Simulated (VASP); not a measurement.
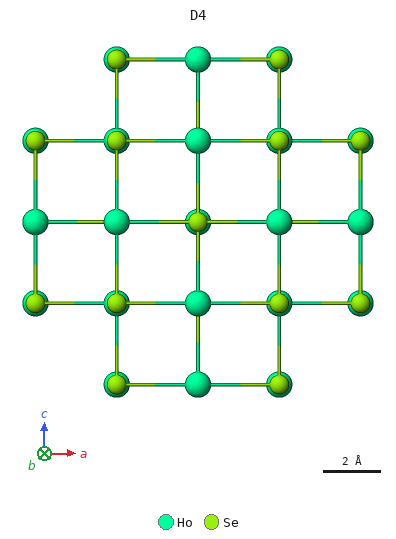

A crystal of HoSe (set up in Fm-3m), relaxed (cell and atoms) with several dispersion corrections. The picture shows the result with D4. The picture is a ball-and-stick view of the conventional cell (4 times the calculation's cell), seen along the b axis. Lengths and directions refer to the drawn axes.

Computed with VASP 6.6.1: PBE, VASP PAW PBE potentials, recommended. Set-up: plane-wave cutoff 600 eV; k-point mesh 6 × 6 × 6; occupations fermi-dirac; smearing width 0.05 eV; collinear spin.

| dispersion correction | volume (Å³/atom) | a (Å) |
| --- | --- | --- |
| D4 | 24.074 | 5.775 |
| rVV10 | 24.448 | 5.805 |
| none | 24.979 | 5.846 |
| dDsC | 24.256 | 5.789 |
| D2 | 21.007 | 5.518 |
| D3(BJ) | ? | ? |
| D3 | 24.223 | 5.787 |

### Estimate the missing row from the others, and compare with the calculation.

With D3(BJ) the volume falls between D2 (21.007) and D4 (24.074). The calculation gives 23.885 Å³/atom (a = 5.760 Å). In order of volume: D2 < D3(BJ) < D4 < D3 < dDsC < rVV10 < none; the spread is 18.9 %.

Run times: 7 timed runs behind this (inputs of 2 atoms) took 2.6 to 10 min of wall time each (median 4.7 min), on one MPI rank of Intel Xeon 6975P-C (Granite Rapids). Of these: PBE cell relaxation, 2.6 min; PBE+D2 cell relaxation, 6.1 min. Each time covers all that its run computed. The hosts were shared, so the times are rough.
